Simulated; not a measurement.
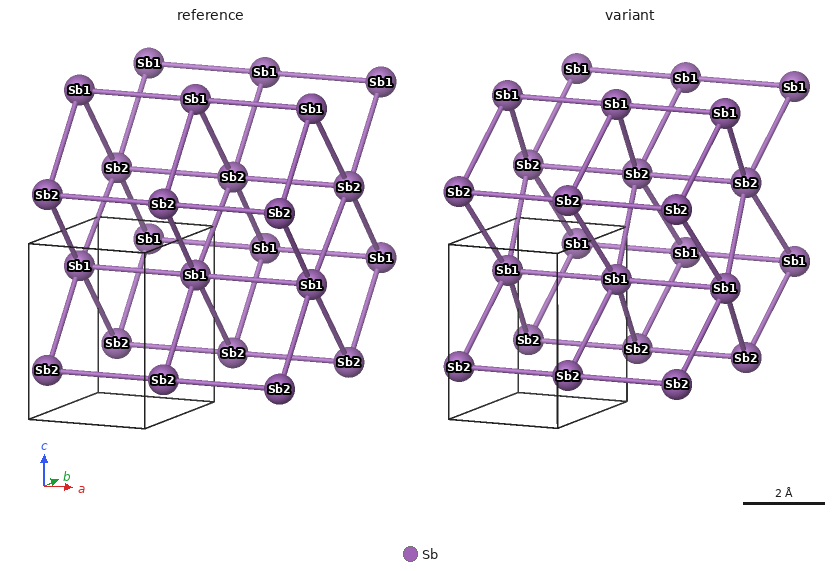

Left: a symmetric starting cell of Sb. Right: the same structure after one change, at the same scale. The picture is a ball-and-stick view of the cell of the calculation, repeated 2 × 2 × 2 with one cell outlined, seen slightly off an axis.

The calculation used DFT PBE, scalar-relativistic, plane waves, PAW. Settings: plane-wave cutoff 420 eV; k-point mesh 14 × 10 × 10; occupations gaussian; smearing width 0.1 eV; no spin polarisation.

### What distinguishes the right structure from the left one?

The cell is strained by −0.5 % along c, −6.2 % along a, none along the third axis (volume −6.7 %) and atoms are displaced by 0.24 Å relative to the cell: Sb1 0.24 Å along [3 0 −1]. No relaxation follows. The starting cell wasn't computed here and needn't be at equilibrium, so the pressure needn't be due to the change alone.

### And its effect?

Near-neighbour distances before and after: Sb–Sb 3.122 → 2.927 Å, Sb–Sb 3.040 → 3.178 Å, Sb–Sb 3.152 → 3.043 Å. The space group stays P2_1/m (No. 11). The pressure is 5.4 GPa (not all of it need come from the change, since the unchanged cell can be under pressure at this level too). The principal stresses (compression positive) are 12.7 GPa along a, 1.8 GPa along b, 1.6 GPa along c. The largest forces, 0.35 eV/Å, act on Sb1 and Sb2; on Sb1 it points along [−2 0 1]. The forces mostly point back along the displacements (cosine −0.97).

Cost: the PBE single point behind this (2 atoms in its input) took 38 s (wall time) on one thread (processor not recorded). Launch command: `dft run input.yaml --threads 1 --pin off --max-ram 1331MiB --backend cpu --events-out ev --progress --plain --runs-dir out`. The program was a development build.
